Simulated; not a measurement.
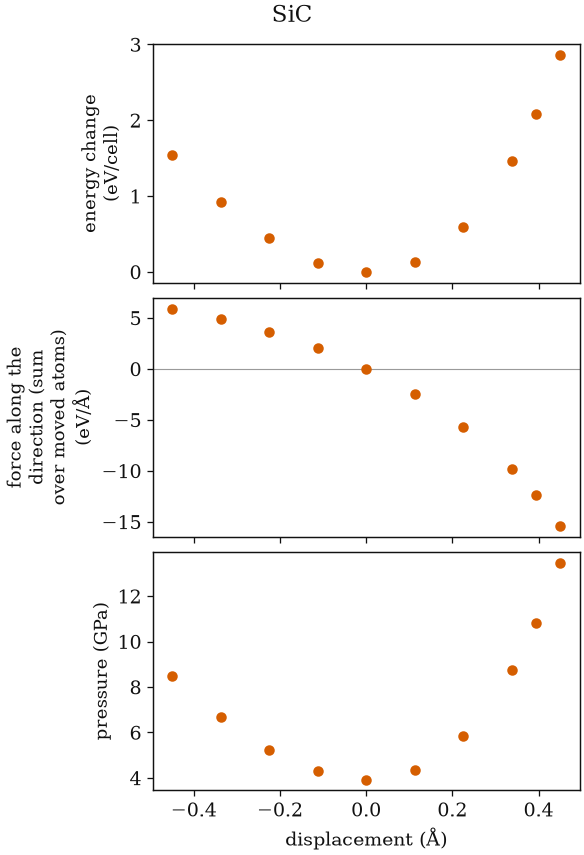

How it was computed, with an electronic-structure code: one atom of a crystal moved along a line, all else fixed, by plane-wave density functional theory with PAW datasets, free energies less that of the undisturbed cell, pressure positive in compression; scalar-relativistic. Level: PBE, no spin polarisation.

- wave cutoff: 420 eV
- k mesh: 12×12×4
- occupations: Gaussian
- smearing width: 0.05 eV
- k shift: (0, 0, 0) (mesh steps)
- start: as given
- moved atom: 1
- direction: (0.7071, −0.7071, 0) (Cartesian unit vector)

Starting cell:
```
CELL_PARAMETERS angstrom
3.07569 0.00000 0.00000
-1.53785 2.66363 0.00000
0.00000 0.00000 10.07065
ATOMIC_POSITIONS crystal
Si 0.66667 0.33333 0.93784
Si 0.33333 0.66667 0.43784
Si 0.00000 0.00000 0.68789
Si 0.00000 0.00000 0.18789
C 0.66667 0.33333 0.74980
C 0.33333 0.66667 0.24980
C 0.00000 0.00000 0.50046
C 0.00000 0.00000 0.00046
```

Caption: Energy change, force along the direction (sum over moved atoms) and pressure against displacement for SiC, space group P6_3mc (No. 186).

The energy rises on both sides of the starting structure, which is therefore the lowest of these points. The energy change is 1.54 eV/cell at displacement −0.4500 Å and 2.86 eV/cell at 0.4500 Å; the lowest computed point is at displacement 0.0000 Å (0.00 eV/cell), and no other minimum shows. The force along the direction (sum over moved atoms) falls from 5.9 eV/Å at displacement −0.4500 Å to −15.4 eV/Å at 0.4500 Å, and changes sign near 0.00 Å. The pressure goes from 8.480 GPa at displacement −0.4500 Å to 13.468 GPa at 0.4500 Å, not monotonically, with a low of 3.921 GPa at 0.0000 Å. The harmonic force constant k (E = k x²/2 near the start) is 20 eV/Å².

Keep in mind: reference crystal is not relaxed.

Run times: 10 of the runs behind this (PBE single point; inputs of 8 atoms) needed 3.2 to 18 s of wall time each (median 12 s), on 2 threads of Intel Xeon 6975P-C (Granite Rapids). Launch command: `dft run input.yaml --threads 2 --pin off --max-ram 5120MiB --backend cpu --events-out ev --progress --plain --runs-dir out`. The hosts were shared, and the program was a development build.
